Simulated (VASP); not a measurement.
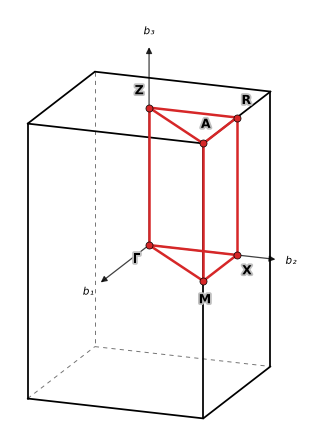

The first Brillouin zone and its special points. Crystal: CaCl2, the end point of a relaxation with VASP Kohn-Sham DFT of a periodic cell, LDA, VASP PAW LDA potentials, recommended in VASP 6.6.1. All values are computed from the atomic coordinates in the standard setting (tolerance 0.002 Å).

Space group P4₂/mnm (No. 136); a = 6.242 Å, b = 6.242 Å, c = 4.078 Å, α = 90.00°, β = 90.00°, γ = 90.00°.

Labels and path follow the convention of Hinuma et al. (2017), as computed by seekpath; the arrows show the directions of the reciprocal primitive vectors b₁, b₂, b₃, in which coordinates are given; lengths include the factor 2π.

List the special points with their coordinates and distances from Γ.

| point | k₁ | k₂ | k₃ | length of k (1/Å) |
| --- | --- | --- | --- | --- |
| Γ | 0 | 0 | 0 | 0.000 |
| Z | 0 | 0 | 1/2 | 0.770 |
| M | 1/2 | 1/2 | 0 | 0.712 |
| A | 1/2 | 1/2 | 1/2 | 1.049 |
| R | 0 | 1/2 | 1/2 | 0.920 |
| X | 0 | 1/2 | 0 | 0.503 |

What is the zone's volume?

(2π)³ over the primitive cell's volume of 158.88 Å³: 1.56 Å⁻³.

Timing: the LDA cell relaxation behind this (6 atoms in its input) took 14 min of wall time on one MPI rank of Intel Xeon Platinum 8375C (Ice Lake). The command was `mpirun -np 1 vasp_std > vasp.out`. The host was shared with other jobs, which can slow a run.
